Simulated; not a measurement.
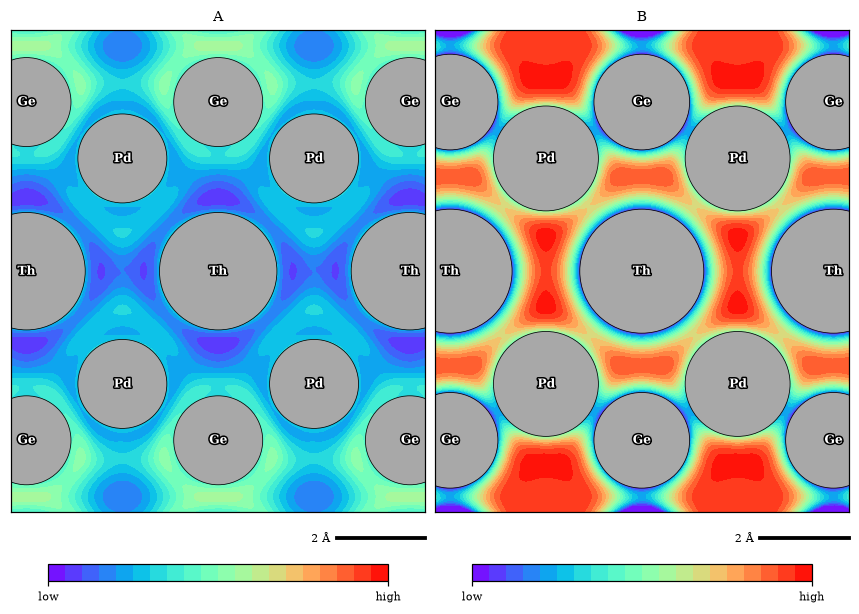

ThGe$_{2}$Pd$_{2}$: 2 fields on the (010) plane of the conventional cell, with unlabelled colour scales. Grey discs cover the atomic cores.

Space group I4/mmm; not relaxed (largest force 0.6 eV/Å).

All numbers below come from DFT, PAW plane waves, PBE.

Question: Which field does each panel show? The fields are: electron localisation function and electrostatic potential energy of an electron.

Answer: Panel A: electron localisation function. Panel B: electrostatic potential energy of an electron (low next to the atoms, rising into the space between them). From the grid: Ge–Pd (2.51 Å): the ELF is about 0.30 at the midpoint: no localised pair shows between them. Th–Pd (3.34 Å): the ELF is about 0.20 at the midpoint (no shared electron pair shows on this line).

The run behind this (5 atoms in its input) needed 58 s of wall time on one thread (processor not recorded). The program was a development build.
